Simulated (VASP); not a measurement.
# A series of single points on NdCd₂

System: NdCd₂ (P-3m1, 3 atoms in the cell).
Method: Kohn-Sham DFT of a periodic cell, PBE, VASP PAW PBE potentials, recommended, spin-polarised (VASP 6.6.1).

The 7 runs differ only in the geometry, by an even scaling of the cell at fixed fractional positions. The structure derives from a Materials Project entry.

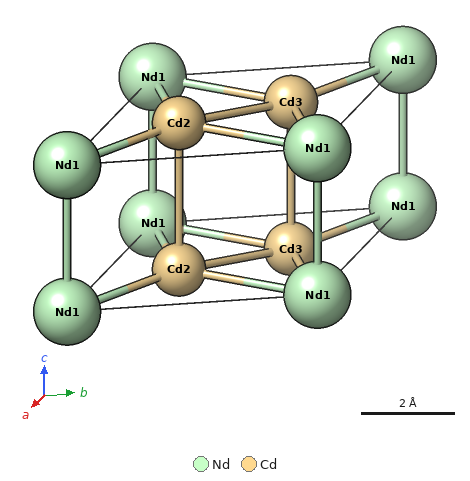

Figure 1. The structure of run 4 (ball-and-stick view of the cell of the calculation, seen at an oblique angle; atoms are numbered from 1 in the order of the input).

## INCAR of run 4
```
ALGO = Normal
EDIFF = 1E-7
ENCUT = 520
GGA = PE
ISIF = 2
ISMEAR = -1
ISPIN = 2
LASPH = True
LCHARG = False
LMAXMIX = 6
LORBIT = 11
LREAL = False
LWAVE = False
MAGMOM = 3 0 0
NBANDS = 30
NELM = 120
PREC = Accurate
SIGMA = 0.05
```

## KPOINTS of run 4
```
k-points
0
Gamma
  6 6 8
```

## POSCAR of run 4
```
NdCd2
1.0
    5.5238920867      0.0000000000      0.0000000000
   -2.7619460434      4.7838308749      0.0000000000
    0.0000000000      0.0000000000      3.4202450000
Nd Cd
1 2
Direct
    0.0000000000      0.0000000000      0.0000000000
    0.6666666667      0.3333333333      0.0485020000
    0.3333333333      0.6666666667      0.9514980000
```

Command:
```bash
cat potpaw_PBE.64/Nd/POTCAR potpaw_PBE.64/Cd/POTCAR > POTCAR
mpirun -np 1 vasp_std > vasp.out
```

Lattice vectors (Å) and fractional positions of run 4:
```
   5.523892    0.000000    0.000000
  -2.761946    4.783831    0.000000
   0.000000    0.000000    3.420245
Nd  0.000000  0.000000  0.000000
Cd  0.666667  0.333333  0.048502
Cd  0.333333  0.666667  0.951498
```

Run 5 has the same physical settings and fractional positions; its lattice vectors (Å) are:
```
   5.560475    0.000000    0.000000
  -2.780238    4.815513    0.000000
   0.000000    0.000000    3.442896
```

## Results, with one run withheld

```tsv
run	volume per atom (Å³)	free energy per atom, from the lowest run given (meV)	pressure (GPa)
1	28.319	13.92	2.36
2	28.922	6.42	1.52
3	29.525	1.90	0.79
4	30.127	0.00	0.13
5	30.730	?	?
6	31.332	2.87	−0.96
7	31.935	7.13	−1.40
```

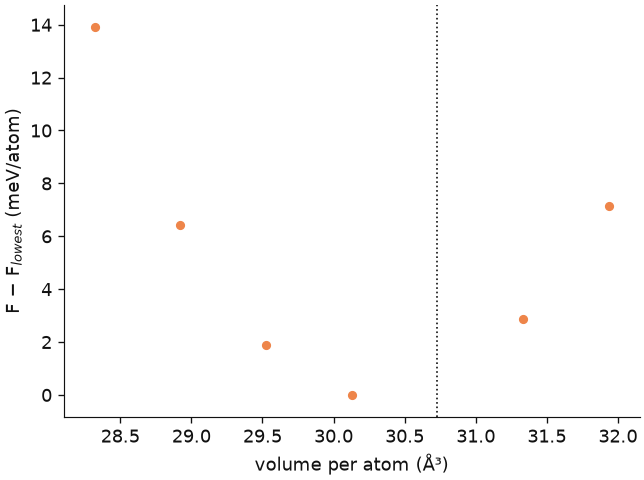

Figure 2. Free energy per atom of the runs given; the dotted line marks run 5.

Fit the runs given and predict run 5.

A cubic polynomial in V^(−2/3) (the Birch–Murnaghan form), fitted to the 6 runs given, misses them by under 0.01 meV per atom. With x = V^(−2/3) − 0.10362 Å⁻², it reads F = 0.2396 + 912.19 x + 6.0689e+05 x² + 3.7457e+06 x³ (meV per atom). At run 5 it gives 0.42 meV per atom, and the run itself gives 0.41. The slope of the fit gives a pressure −dF/dV of −0.39 GPa there, and the run prints −0.44 GPa. The two needn't agree exactly: the fit is approximate, and the printed stress carries an error of its own. The fit has its minimum at 30.312 Å³ per atom, where V d²F/dV² gives 29.7 GPa. Cell shape and fractional positions are held, so this is the stiffness under even scaling; the relaxed bulk modulus wasn't computed.

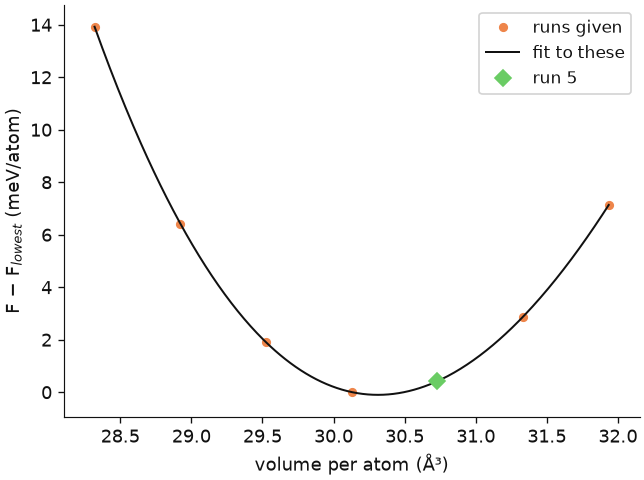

Figure 3. The fit and the withheld run.

## OSZICAR and lines of OUTCAR (run 5)
```
N       E                     dE             d eps       ncg     rms          rms(c)
DAV:   1     0.269374502773E+03    0.26937E+03   -0.17117E+04  7472   0.288E+03
DAV:   2     0.169220151212E+02   -0.25245E+03   -0.23481E+03  8774   0.412E+02
DAV:   3    -0.633475060347E+01   -0.23257E+02   -0.22641E+02  8246   0.130E+02
DAV:   4    -0.710412637202E+01   -0.76938E+00   -0.75137E+00  9510   0.128E+01
DAV:   5    -0.712657867198E+01   -0.22452E-01   -0.22364E-01  6738   0.194E+00    0.247E+01
DAV:   6    -0.118483650813E+02   -0.47218E+01   -0.29172E+01  7842   0.366E+01    0.369E+01
DAV:   7    -0.781980722650E+01    0.40286E+01   -0.14919E+01  8062   0.276E+01    0.144E+01
[...]
DAV:  25    -0.789199510317E+01   -0.35705E-04   -0.12410E-03  7804   0.214E-01    0.250E-02
DAV:  26    -0.789201067699E+01   -0.15574E-04   -0.53824E-04  7974   0.141E-01    0.375E-02
DAV:  27    -0.789196566033E+01    0.45017E-04   -0.18437E-03  8106   0.245E-01    0.171E-02
DAV:  28    -0.789202607705E+01   -0.60417E-04   -0.79557E-06  7226   0.268E-02    0.714E-03
DAV:  29    -0.789202894568E+01   -0.28686E-05   -0.42913E-07  7328   0.729E-03    0.342E-03
DAV:  30    -0.789202888060E+01    0.65076E-07   -0.61881E-06  5562   0.139E-02    0.174E-03
DAV:  31    -0.789202931300E+01   -0.43240E-06   -0.12447E-06  3142   0.744E-03    0.584E-04
DAV:  32    -0.789202927757E+01    0.35437E-07   -0.12105E-06  2872   0.755E-03    0.657E-04
DAV:  33    -0.789202927729E+01    0.28194E-09   -0.99290E-08  2790   0.327E-03
   1 F= -.78920293E+01 E0= -.78612226E+01  d E =-.616134E-01  mag=     4.0570
[... from OUTCAR:]
  free energy    TOTEN  =        -7.89202928 eV
  energy without entropy =       -7.83041585  energy(sigma->0) =       -7.86122256
 E-fermi :   2.5182     XC(G=0):  -9.6087     alpha+bet : -7.6341
  free  energy   TOTEN  =        -7.8920292773 eV
  energy  without entropy=       -7.8304158518  energy(sigma->0) =       -7.86122256
```

Wall-clock times with 3 atoms in the input: PBE single point, 4.5 min; PBE equation of state (6 runs), 4.9 to 6.1 min each. They ran on one MPI rank of Intel Xeon 6975P-C (Granite Rapids). This isn't a like-for-like benchmark. The hosts were shared with other jobs.
